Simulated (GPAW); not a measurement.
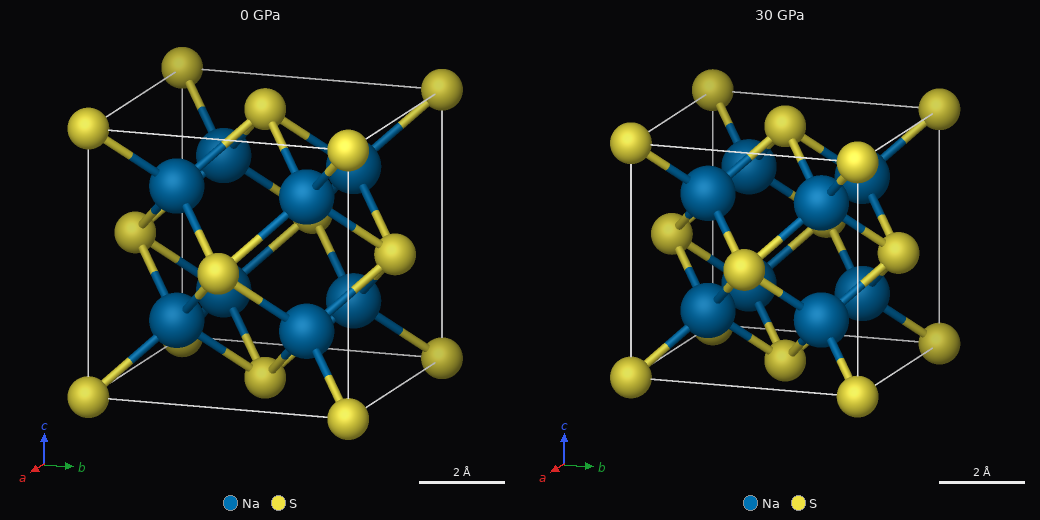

Na₂S, antifluorite, space group Fm-3m (No. 225), relaxed (cell and atoms) under a series of hydrostatic pressures; the conventional cell is drawn at the lowest and the highest, to one scale (sticks follow a distance rule). The start was a structure as deposited in the Crystallography Open Database.

Alike in all runs: GPAW 26.7.0; functional PBEsol; potentials PAW data sets generated in the run's folder for this functional; cutoff 800 eV; k mesh 7 × 7 × 7 on the run's cell of 3 atoms; occupations fermi-dirac, width 0.05 eV; no spin polarisation; no spin-orbit coupling.

| pressure (GPa) | volume (Å³/atom) | a (Å) |
| --- | --- | --- |
| 0.0 | 22.955 | 6.507 |
| 2.0 | 21.659 | 6.382 |
| 4.9 | 20.278 | 6.243 |
| 10.1 | 18.565 | 6.062 |
| 19.8 | ? | ? |
| 30.0 | 15.235 | 5.676 |

Q: Fit a third-order Birch-Murnaghan equation to the rows given and use it to fill in the volume that is left out.

A: The fit gives V0 = 22.96 Å³/atom, B0 = 30 GPa and B0′ = 4.3, which puts the volume at 19.8 GPa at 16.57 Å³/atom. The run gave volume 16.576 Å³/atom; a 5.837 Å.

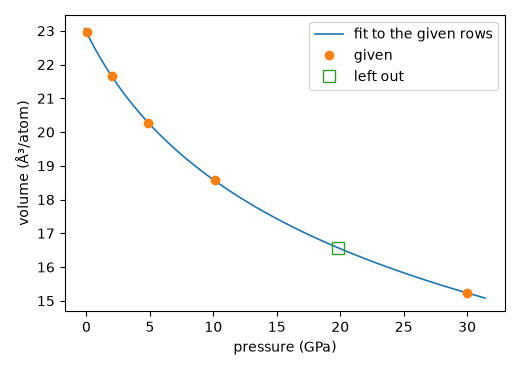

Volume against pressure, with the fit. The structure was kept in its own symmetry, so a change to another phase within this range wouldn't be seen. The gaps aren't listed, since this mesh can miss the band edges.

Caveat: later steps reuse the first step's grids.

Timing: 6 timed runs behind this (PBEsol cell relaxation; inputs of 3 atoms) needed 52 s to 1.7 min of wall time each (median 77 s), on one thread of Arm Neoverse V2. The hosts were shared with other jobs, which can slow a run.
